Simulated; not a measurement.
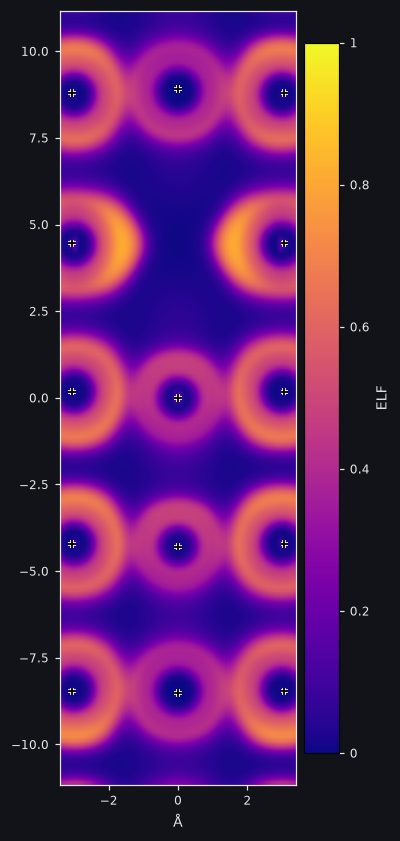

The electron localisation function on a plane through atoms (crosses mark nuclei in the plane).

The calculation used an electronic-structure code, Kohn-Sham DFT of a periodic cell, LDA, built-in PAW.

Candidates:
A. TiNi, a = 2.80 Å, b = 4.17 Å, c = 4.67 Å, α = 90.11°, β = 95.55°, γ = 90.02°. Space group P-1; a structure from a database of computed crystals, not necessarily the ambient phase; not relaxed (largest force 0.3 eV/Å); computed pressure about −12 GPa in this cell; the program warned that a starting moment wasn't kept; spin-polarised, but the moments vanished.
B. Ge2Sb2Te5, a = 13.68 Å, b = 6.13 Å, c = 9.67 Å, α = 90.00°, β = 134.93°, γ = 90.00°. Space group Cm; a structure from a database of computed crystals, not necessarily the ambient phase; computed pressure about −3 GPa in this cell.
C. AlRu, a = 2.95 Å, b = 2.95 Å, c = 2.95 Å, α = 90.00°, β = 90.00°, γ = 90.00°. Space group Pm-3m.

> Which system is this?

Candidate B: Ge2Sb2Te5 on the (101) plane of the conventional cell, which holds Te, Sb and Ge.

Wall-clock times: LDA cell relaxation (2 atoms), 2.2 s on 2 threads; LDA single point (4 atoms), 38 s on 2 threads; LDA band structure (9 atoms), 87 s on 4 threads. They ran on Arm Neoverse V2. This isn't a like-for-like benchmark. The hosts were shared with other jobs. The program was a development build.
